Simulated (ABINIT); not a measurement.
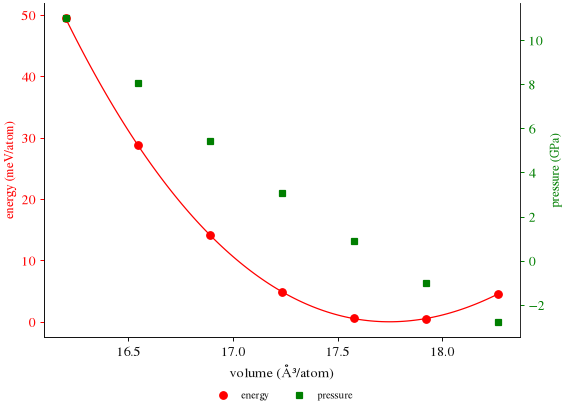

Plotted: energy and pressure against volume for ScS, space group Fm-3m (No. 225).

Starting cell:
```yaml
crystal:
  lattice:
    - [0.00000, 2.58300, 2.58300]
    - [2.58300, 0.00000, 2.58300]
    - [2.58300, 2.58300, 0.00000]
  atoms:
    - { symbol: Sc, position: [0.50000, 0.50000, 0.50000] }
    - { symbol: S, position: [0.00000, 0.00000, 0.00000] }
```

Computed with ABINIT 10.8.3: plane-wave DFT, no spin polarisation; energies at scaled volumes of the given cell, shape and fractions fixed, counted from the fit's minimum, third-order Birch-Murnaghan fit. Level: PBE.

```csv
setting,value
k mesh,9×9×9
occupations,Fermi–Dirac
smearing width,0.05 eV
potentials,JTH PAW PBE v2.0
wave cutoff,544.2 eV
program settings,ecut fine grid 1088.46 eV
```

How stiff is the solid, and where is its volume at rest?

A third-order Birch–Murnaghan fit gives V0 = 17.75 Å³/atom, B0 = 100 GPa and B′ = 4.2.

How does the pressure vary with volume?

It falls from 10.99 GPa at volume 16.20 Å³/atom to −2.77 GPa at 18.27 Å³/atom, and changes sign near 17.74 Å³/atom.

Keep in mind: pressures at fixed basis lie under the slope of the energies.

Timing: the PBE equation of state behind this (2 atoms in its input) needed 88 s (wall time) on one thread of Arm Neoverse V2. Command: `abinit run.abi > log 2>&1`. The host was shared with other jobs, which can slow a run.
